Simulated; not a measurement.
TaN

```
CELL_PARAMETERS angstrom
0.00000 0.00000 -2.87073
2.95323 0.00000 0.00000
0.00000 -5.06450 0.00000
ATOMIC_POSITIONS crystal
Ta 0.50000 0.00000 0.66667
Ta 0.50000 0.50000 0.16667
N 0.00000 0.50000 0.50000
N 0.00000 0.00000 0.00000
```

Space group Amm2; changed on purpose from its base cell (strain +0.0100 x Voigt [1, 0, 0, 0, 0, 0], atoms carried along); computed pressure about −3 GPa in this cell.

Level of theory: DFT PBEsol, scalar-relativistic, plane waves, PAW.

Core electrons are frozen (PAW), and the valence fields are smoothed inside the atomic spheres.

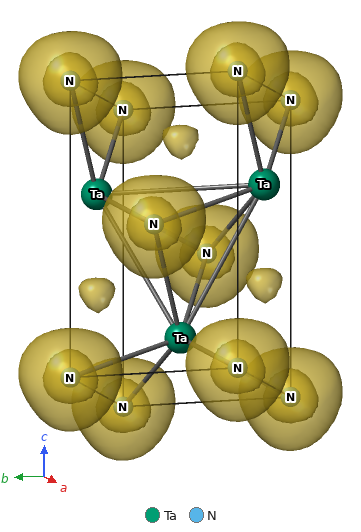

Figure 1. Isosurface of the ELF at 0.7 (yellow), seen at an oblique angle. Only the valence region is drawn (cores and ρ < 0.01 e/Å³ removed). Sticks mark near contacts.

**Where are the electrons localised?**

The surface consists of two regions wrapped around N (the valence shell of each) and two pockets between the atoms, centred on no nucleus (multi-centre or interstitial), counted in one cell of 4 atoms. Any copies at cell faces, edges or corners count once.


Ta–N (2.22 Å): the ELF peaks at about 0.80 in the valence shell of N, 0.7 Å from its nucleus, and is about 0.20 at the midpoint; no shared electron pair shows on this line. Ta–Ta (2.87 Å): the ELF is about 0.25 at the midpoint: no shared electron pair shows on this line.

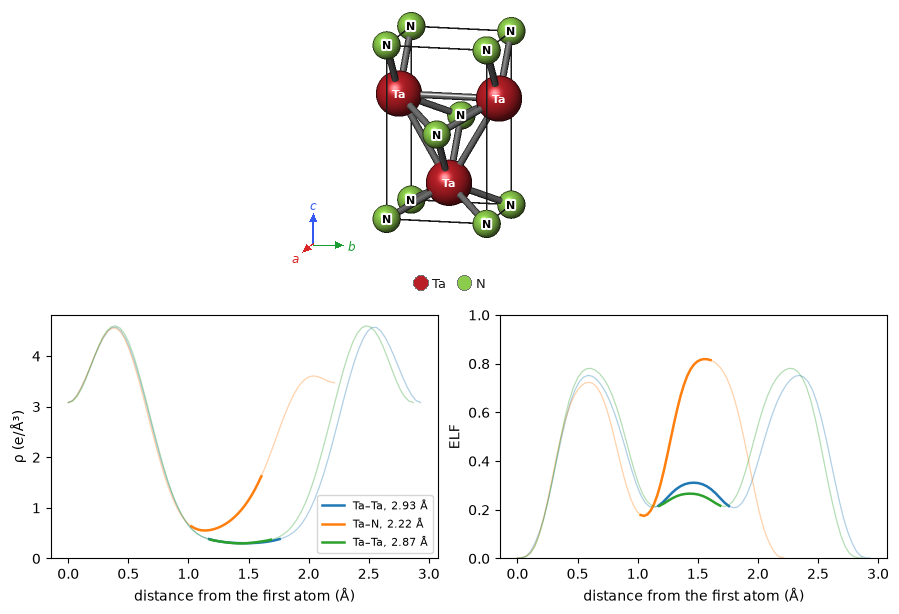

Figure 2. Valence pseudo-density and ELF along straight lines between neighbouring atoms. Thin, pale parts lie inside the atomic spheres. The structure is drawn too.

**What can be read from the curves?**

Ta–Ta (2.93 Å): the density is about 0.3 e/Å³ at the midpoint; the ELF is about 0.30 at the midpoint.
Ta–N (2.22 Å): ρ is about 0.56 e/Å³ halfway; the ELF peaks at about 0.80 in the valence shell of N, 0.7 Å from its nucleus, and is about 0.20 at the midpoint; no localised pair shows between them.
Ta–Ta (2.87 Å): ρ at the midpoint is about 0.3 e/Å³; the ELF is about 0.25 at the midpoint; no shared electron pair shows on this line.

**Metal or insulator at this level of theory?**

It has no gap at the Fermi level in this calculation; for some compounds with open d or f shells that is a failure of the functional, or of the magnetic order tried, and not a property.

Time and hardware: the PBEsol single point behind this (2 atoms in its input) took 28 s (wall time) on one thread of Intel Xeon 6975P-C (Granite Rapids), with a peak memory of 0.86 GiB. Command: `dft run input.yaml --threads 1 --pin off --max-ram 2560MiB --backend cpu --events-out ev --progress --plain --runs-dir out`. The host was shared, and the program was a development build.
